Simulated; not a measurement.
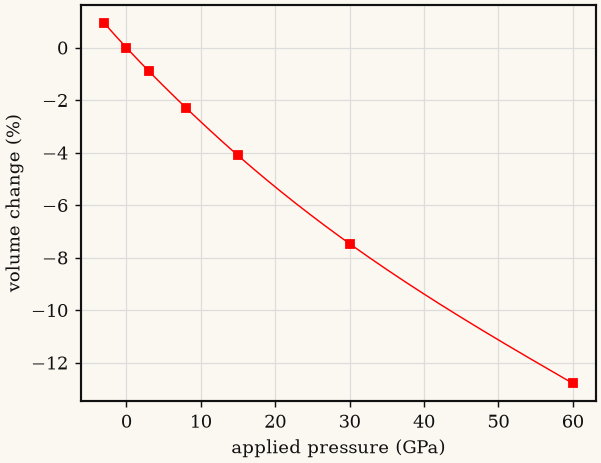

The plot gives the computed volume change against applied pressure for TaN, space group P-62m (No. 189).

The given structure:
```cif
data_structure
_symmetry_space_group_name_H-M 'P 1'
_symmetry_Int_Tables_number 1
_cell_length_a 5.1789
_cell_length_b 5.1790
_cell_length_c 2.8960
_cell_angle_alpha 90.000
_cell_angle_beta 90.000
_cell_angle_gamma 120.000
_cell_volume 67.27
loop_
_atom_site_label
_atom_site_type_symbol
_atom_site_fract_x
_atom_site_fract_y
_atom_site_fract_z
_atom_site_occupancy
Ta1 Ta 0.33333 0.66667 0.50000 1
Ta2 Ta 0.66667 0.33333 0.50000 1
Ta3 Ta 0.00000 0.00000 0.00000 1
N1 N 0.39340 0.00000 0.00000 1
N2 N 0.60660 0.60660 0.00000 1
N3 N 0.00000 0.39340 0.00000 1
```

Computed with an electronic-structure code: volume, enthalpy and cell of a crystal along a series of hydrostatic pressures at zero temperature, keeping its symmetry; changes are against the given cell; the k mesh follows the cell and the gap; plane waves with PAW datasets, Γ-centred k mesh; energies extrapolated to zero smearing. Level: PBEsol, no spin polarisation.

- wave cutoff: 420 eV
- occupations: Gaussian
- k mesh at zero pressure: 12×12×12
- smearing width at zero pressure: 0.1 eV

From this curve and the settings, what does the calculation give for the change of a, change of c and enthalpy change at the same points?

The change of a falls from 0.33 % at applied pressure −3 GPa to −4.81 % at 60 GPa. The change of c falls from 0.27 % at applied pressure −3 GPa to −3.75 % at 60 GPa. The enthalpy change rises from −0.21 eV/atom at applied pressure −3 GPa to 3.90 eV/atom at 60 GPa.

```csv
applied pressure (GPa),change of a (%),change of c (%),enthalpy change (eV/atom)
-3,0.33,0.27,-0.21
0,0.00,0.00,0.00
3,-0.32,-0.26,0.21
8,-0.82,-0.66,0.55
15,-1.49,-1.19,1.03
30,-2.74,-2.18,2.02
60,-4.81,-3.75,3.90
```

Time and hardware: 7 timed runs behind this (inputs of 6 atoms) needed 4.1 to 8.4 min of wall time each (median 5.8 min), on one thread of AMD EPYC (Zen 3) or Arm Neoverse N1. Of these: PBEsol cell relaxation, 6.9 min. Launch command: `dft run input.yaml --threads 1 --pin off --max-ram 2560MiB --backend cpu --events-out ev --progress --plain --runs-dir out`. The hosts were shared with other jobs. The program was a development build.
